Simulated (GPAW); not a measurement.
# NiPt (Pm) in GPAW: single point with PBEsol

Aim: the single point of NiPt with PBEsol.

Program: GPAW 26.7.0. These are calculated values, not measurements. Logs are shortened: lines on timing, memory, paths and dates and some standing lists are left out, and cuts for length are marked. The log counts tension as positive stress, the text compression.

**1. The cell of the first run**

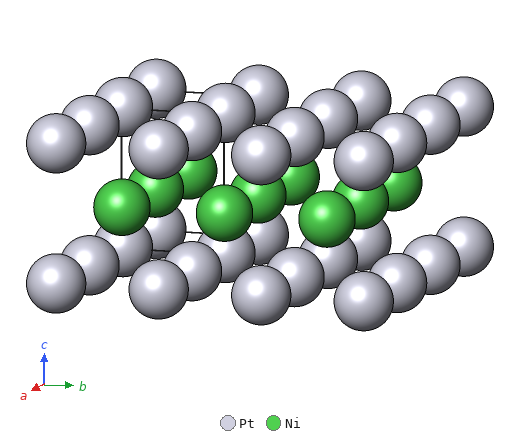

The structure, seen slightly off an axis (platinum light grey, nickel green).

The cell comes from a database or a generator and needn't be the stable form of this composition.

**2. Single point, PBEsol, collinear spin, ferromagnetic start (atoms moved at random, drawn with an rms of 0.05 Å)**

Contents of run.py:

```python
from ase import Atoms
from ase.dft.bandgap import bandgap
from ase.io import write
from ase.units import GPa
from ase.parallel import parprint
from gpaw import GPAW, PW, setup_paths

setup_paths.insert(0, '.')

atoms = Atoms(['Pt', 'Ni'],
              cell=[[2.7099397941, 0.0, 0.0],
                    [0.0, 2.7099397941, 0.0],
                    [0.0, 0.0, 3.57832]],
              scaled_positions=[[-0.005739, 0.011552, 0.009931],
                                [0.494297, 0.490686, 0.509274]],
              pbc=True)
atoms.set_initial_magnetic_moments([0.0, 1.0])

calc = GPAW(mode=PW(600),
            xc='PBEsol',
            kpts={'size': (10, 10, 8), 'gamma': True},
            occupations={'name': 'fermi-dirac', 'width': 0.05},
            nbands=29,
            convergence={'density': 1e-05, 'energy': 1e-05},
            maxiter=150,
            txt='gpaw.txt')
atoms.calc = calc
energy = atoms.get_potential_energy()
forces = atoms.get_forces()
stress = atoms.get_stress()
calc.write('gs.gpw')
write('result.traj', atoms)
parprint(f'Energy: {energy:.6f} eV')
parprint('Forces (eV/A):')
parprint(forces.round(4))
parprint('Stress (GPa):', (stress / GPa).round(3))
parprint('Moments:', calc.get_magnetic_moments().round(3))
parprint('Fermi level:', round(calc.get_fermi_level(), 4), 'eV')
parprint(f'Gap: {bandgap(calc)[0]:.4f} eV, direct: {bandgap(calc, direct=True)[0]:.4f} eV')
```

Potentials or basis: PAW data sets generated in the run's folder for this functional, pw.

On the command line:

```sh
$ gpaw-setup -f PBEsol Ni Pt
$ OMP_NUM_THREADS=1 mpirun -n 4 gpaw python run.py
```

gpaw.txt:

```text
__  _  _
 | _ |_)|_||  |
 |__||  | ||/\| - 26.7.0

Input parameters:
  mode=PW(ecut=600.0),
  convergence={'density': 1e-05, 'energy': 1e-05},
  kpts=MonkhorstPack(size=(10, 10, 8), gamma=True),
  maxiter=150,
  nbands=29,
  occupations=Occupations(name='fermi-dirac', width=0.05),
  xc=XC(name='PBEsol')

Diagonalizing LCAO Hamiltonian
Converting LCAO to pw mode
   .------.
  /|      |
 * |      |
 | | Ni   |
 | .------.
 |/      /
 *------Pt

Atoms  # Å, Bohr magnetons
|   | symbol |         x |        y |        z |    initial magnetic moments |
|---|--------|-----------|----------|----------|-----------------------------|
| 0 |     Pt | -0.015552 | 0.031305 | 0.035536 | ( 0.0000,  0.0000,  0.0000) |
| 1 |     Ni |  1.339515 | 1.329730 | 1.822345 | ( 0.0000,  0.0000,  1.0000) |

Unit cell  # Å
| periodic |        x |        y |        z |  lengths |    angles |
|----------|----------|----------|----------|----------|-----------|
|      yes | 2.709940 | 0.000000 | 0.000000 | 2.709940 | 90.000000 |
|      yes | 0.000000 | 2.709940 | 0.000000 | 2.709940 | 90.000000 |
|      yes | 0.000000 | 0.000000 | 3.578320 | 3.578320 | 90.000000 |

Number of symmetries: 1
Symmetry operations  # r_c * U_cc + t_c -> r_c
|   | kind |            matrix            |
|---|------|------------------------------|
| 0 |  E   |  1, 0, 0,  0, 1, 0,  0, 0, 1 |

BZ-sampling:
  Number of BZ points: 800
  Number of IBZ points: 404

  Monkhorst-Pack size: [10, 10, 8]
  Monkhorst-Pack shift: [0.05, 0.05, 0.0625]

K-points  # in reciprocal-cell coordinates
|     |                                coordinates |     weight |
|-----|--------------------------------------------|------------|
|   0 | (  0.00000000,   0.00000000,   0.00000000) | 0.00125000 |
|   1 | (  0.00000000,   0.00000000,   0.12500000) | 0.00250000 |
|   2 | (  0.00000000,   0.00000000,   0.25000000) | 0.00250000 |
|   3 | (  0.00000000,   0.00000000,   0.37500000) | 0.00250000 |
|   4 | (  0.00000000,   0.00000000,   0.50000000) | 0.00125000 |
|   5 | (  0.00000000,   0.10000000,  -0.37500000) | 0.00250000 |
|   6 | (  0.00000000,   0.10000000,  -0.25000000) | 0.00250000 |
|   7 | (  0.00000000,   0.10000000,  -0.12500000) | 0.00250000 |
|   8 | (  0.00000000,   0.10000000,   0.00000000) | 0.00250000 |
|   9 | (  0.00000000,   0.10000000,   0.12500000) | 0.00250000 |
| ... |                                            |            |
| 403 | (  0.50000000,   0.50000000,   0.50000000) | 0.00125000 |

Plane wave coefficients: 906
Cutoff: 600.0 eV

Spin-components: 2 (collinear spins)
Bands:           29
Projectors:      12
Spin-degeneracy: 1
Datatype:        complex128

Parallelization:
  kpt:    4
  domain: 1
  band:   1

Density:
  Valence electrons: 32.0
  Components: 2
  Grid points: [16 16 21]
  Charge: 0.0  # |e|

Potential:
  Grid points: [16 16 21]

species:
  Pt:
    name:    Platinum
    Z:       78.0
    valence: 16
    core:    62
    charge:  0.0  # [|e|]
    compensation charges:
      type: gauss
      rc: 0.41  # [Å]
      lmax: 2
    cutoffs:
      filter: 2.26  # [Å]
      core: 2.26  # [Å]
    projectors
    | kind |    occ | energy [eV] | rcut [Å] |
    |------|--------|-------------|----------|
    |   6s |  1.000 |      -5.666 |    1.307 |
    |   5p |  6.000 |     -56.073 |    1.371 |
    |   6p |  0.000 |      -0.783 |    1.371 |
    |   5d |  9.000 |      -6.179 |    1.307 |
    |    s |        |      21.545 |    1.307 |
    |    d |        |      21.032 |    1.307 |

    Using partial waves for Pt as LCAO basis

  Ni:
    name:    Nickel
    Z:       28.0
    valence: 16
    core:    12
    charge:  0.0  # [|e|]
    compensation charges:
      type: gauss
      rc: 0.36  # [Å]
      lmax: 2
    cutoffs:
      filter: 2.14  # [Å]
      core: 1.98  # [Å]
    projectors
    | kind |    occ | energy [eV] | rcut [Å] |
    |------|--------|-------------|----------|
    |   4s |  2.000 |      -5.661 |    1.164 |
    |   3p |  6.000 |     -71.261 |    1.207 |
    |   4p |  0.000 |      -1.193 |    1.207 |
    |   3d |  8.000 |      -8.901 |    1.138 |
    |    s |        |      21.550 |    1.164 |
    |    d |        |      18.310 |    1.138 |

    Using partial waves for Ni as LCAO basis

Reference energy: -541568.179831  # eV

eigensolver:
  PPCG
  Converge bands: occupied
  niter=2

density mixing:
  MSR1-Mixer
  Pratt-step length: 0.05
  Maximum mixing coefficient: 0.75
  Old densities: 10
  SVD Regularization: 0.005
  Good broyden scale: 1.0
  Trust region scale: 1.0
  Backstep threshold: 4.0
  History deletion threshold: 6.0
  Fourier metric: weight=20.0, sigma=0.015

occupation numbers:
  Fermi-Dirac:
    width: 0.0500  # eV

poisson solver:
  ecut: 4800.0  # eV

xc functional:
  name: PBEsol with 2 nearest neighbor stencil

convergence criteria:
- Maximum integral of absolute [dens]ity change: 1e-05 electrons / valence electron
- Maximum [total energy] change in last 3 cyles: 1e-05 eV / valence electron
- Maximum integral of absolute [eigenst]ate change: 4e-08 eV^2 / valence electron
maximum number of iterations: 150

SCF iterations
|iter     | |      energy | eigst |  dens |  magmom |
|---------|-|-------------|-------|-------|---------|
|iter:   1| |  -18.490830 | +0.14 |       |  +1.0005|
|iter:   2| |  -16.433113 | -2.31 | -0.88 |  +0.9646|
|iter:   3| |  -15.482772 | -2.33 | -1.03 |  +0.9195|
|iter:   4| |  -15.429226 | -2.88 | -1.45 |  +0.9518|
|iter:   5| |  -15.344129 | -3.35 | -1.42 |  +0.9501|
|iter:   6| |  -15.358411 | -3.34 | -1.87 |  +0.9853|
|iter:   7| |  -15.361683 | -3.45 | -1.91 |  +1.0344|
|iter:   8| |  -15.362362 | -5.05 | -2.58 |  +1.0564|
|iter:   9| |  -15.362876 | -5.33 | -2.78 |  +1.0895|
|iter:  10| |  -15.362914 | -6.20 | -3.11 |  +1.0970|
|iter:  11| |  -15.362946c| -7.15 | -3.82 |  +1.1014|
|iter:  12| |  -15.362942c| -7.92c| -4.19 |  +1.1011|
|iter:  13| |  -15.362941c| -7.90c| -4.81 |  +1.1012|
|iter:  14| |  -15.362941c| -8.48c| -5.32c|  +1.1011|

Converged in 14 steps
Energy contributions relative to reference atoms: (reference = -541568.179831)

Energy contributions:
  Kinetic:          -3.213810
  Coulomb:           2.805775
  Zero:             -0.469421
  External:          0.000000
  Xc:              -14.473085
  Entropy:          -0.024800
  Spinorbit:         0.000000
  ----------------------------
  Free energy:     -15.375341
  Extrapolated:    -15.362941

dipole moment: (9.159919, -9.069022, -11.865660)  # |e|*Ang

Total magnetic moment: (0.000000, 0.000000, 1.101081)

Local magnetic moments
|        x |        y |        z |
|----------|----------|----------|
| 0.000000 | 0.000000 | 0.369888 |  # Pt   0
| 0.000000 | 0.000000 | 0.772055 |  # Ni   1

Fermi level: 10.273
Eigenvalues  # (at kpt = [0.000, 0.000, 0.000])
| band index |      eig [eV] | occ [0-1] |      eig [eV] | occ [0-1] |
|------------|---------------|-----------|---------------|-----------|
|          0 |       -53.601 |     1.000 |       -52.666 |     1.000 |
|        ... |               |           |               |           |
|          8 |         4.214 |     1.000 |         4.424 |     1.000 |
|          9 |         7.121 |     1.000 |         7.637 |     1.000 |
|         10 |         7.140 |     1.000 |         7.655 |     1.000 |
|         11 |         7.960 |     1.000 |         8.599 |     1.000 |
|         12 |         8.561 |     1.000 |         9.109 |     1.000 |
|         13 |         9.131 |     1.000 |         9.680 |     1.000 |
|         14 |        10.032 |     0.992 |        10.523 |     0.007 |
|         15 |        10.152 |     0.919 |        10.858 |     0.000 |
|         16 |        10.171 |     0.885 |        10.880 |     0.000 |
|         17 |        13.208 |     0.000 |        13.241 |     0.000 |
|         18 |        21.067 |     0.000 |        21.270 |     0.000 |
|         19 |        21.926 |     0.000 |        21.981 |     0.000 |
|         20 |        21.965 |     0.000 |        22.022 |     0.000 |
|         21 |        28.697 |     0.000 |        28.664 |     0.000 |
|         22 |        29.225 |     0.000 |        29.397 |     0.000 |
|        ... |               |           |               |           |
|         28 |        40.370 |     0.000 |        40.542 |     0.000 |

No gap
No difference between direct/indirect transitions

Forces  # eV/Ang
|        x |        y |        z |
|----------|----------|----------|
|  0.00055 | -0.30821 | -0.02279 |  # Pt   0
| -0.00054 |  0.30821 |  0.02275 |  # Ni   1

Stress tensor  # eV/Ang^3
|        x |         y |         z |
|----------|-----------|-----------|
| 0.027328 |  0.000003 |  0.000000 |
| 0.000003 |  0.028446 | -0.000156 |
| 0.000000 | -0.000156 |  0.019514 |

# Writing to gs.gpw (mode='')
```

Run time: 4.3 min. Hardware: 4 MPI ranks of Intel Xeon at 2.50GHz (Skylake/Cascade Lake), shared host; peak memory 0.27 GiB.

What came out:

- Free energy: -15.3753 eV
- Pressure: -4.0 GPa
- Largest force: 0.309 eV/Å
- Band gap on the k mesh: none (metal or under the smearing width)
- Net moment: 1.10 μB per cell
- Site moments: Pt +0.37; Ni +0.77 μB

Forces on the atoms (eV/Å):
```
Pt   0.001 -0.308 -0.023
Ni  -0.001  0.308  0.023
```

Caveat: the stock nickel data set gives pressures a few GPa off other programs. Spin-orbit coupling is left out, which matters for the levels of Pt.
